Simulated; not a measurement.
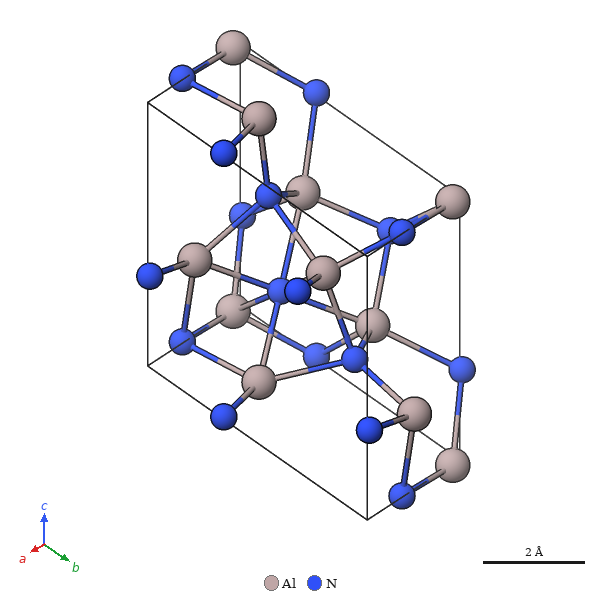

This ball-and-stick model is shown slightly off an axis. One supercell is framed, with atoms on its boundary repeated. The host is AlN, in a cell of 12 sites, and the cell carries a charge of -2.

> How does this supercell depart from the perfect host?

An interstitial nitrogen atom. It is bonded to six Al in a distorted octahedral arrangement at about 2.0 to 2.1 Å.

Run with DFT PBE, scalar-relativistic, plane waves, PAW and these settings: a cutoff energy of 420 eV, k-points on a 2×2×2 grid, Gaussian smearing of 0.01 eV, collinear spins.

> Is there a net spin in the supercell?

Yes, a net moment of 0.2 μB per cell in this solution, though bands are partly filled on the k-mesh, so it needn't be a moment of the defect.

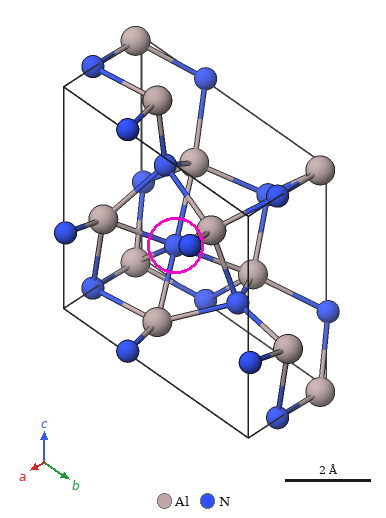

The same cell with a ring at the defect's site.

The atoms were relaxed in the host's cell with DFT PBE, scalar-relativistic, plane waves, PAW.

Time and hardware: the PBE relaxation behind this (13 atoms in its input) took 6.9 s of wall time on 4 threads of Arm Neoverse V1, with a peak memory of 0.41 GiB. The machine was shared, so the time is rough. The program was a development build.
